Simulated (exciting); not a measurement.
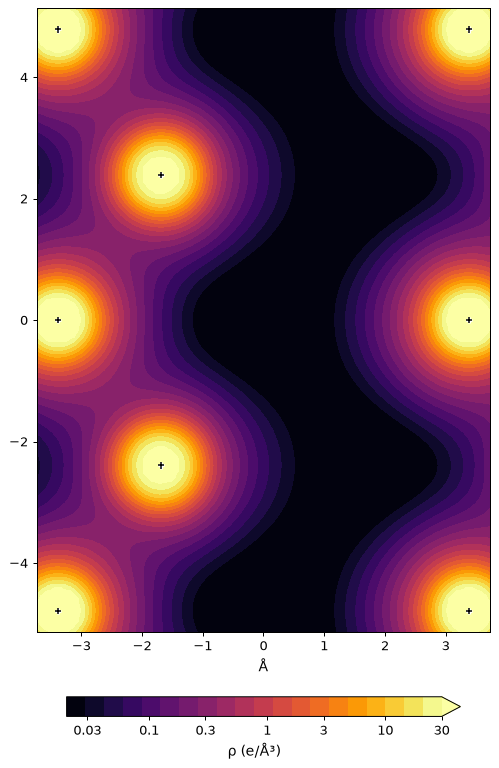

The total electron density on a plane through atoms (crosses mark nuclei in the plane).

These are results of Kohn-Sham DFT of a periodic cell, PBEsol, all-electron LAPW+lo, shipped species files in exciting, not measurements.

Candidates:
A. W, a = 5.08 Å, b = 5.08 Å, c = 5.08 Å, α = 90.00°, β = 90.00°, γ = 90.00°. Space group Pm-3n.
B. Sb, a = 3.15 Å, b = 3.15 Å, c = 5.42 Å, α = 90.00°, β = 90.00°, γ = 90.00°. Space group I4/mmm; a structure from a database of computed crystals, not necessarily the ambient phase.
C. InBi, a = 6.77 Å, b = 6.77 Å, c = 6.77 Å, α = 90.00°, β = 90.00°, γ = 90.00°. Space group F-43m; a structure from a database of computed crystals, not necessarily the ambient phase.

### Which system is this?

Candidate C: InBi on the (101) plane of the conventional cell, which holds Bi and In. In–Bi (2.93 Å): the density is about 0.31 e/Å³ at the midpoint.

Timing: 3 timed runs behind this (PBEsol single point) took 81 s to 14 min of wall time each, on one thread of Arm Neoverse V1 or Arm Neoverse V2. Launch command: `OMP_NUM_THREADS=1 exciting_smp`. The hosts were shared, so the times are rough.
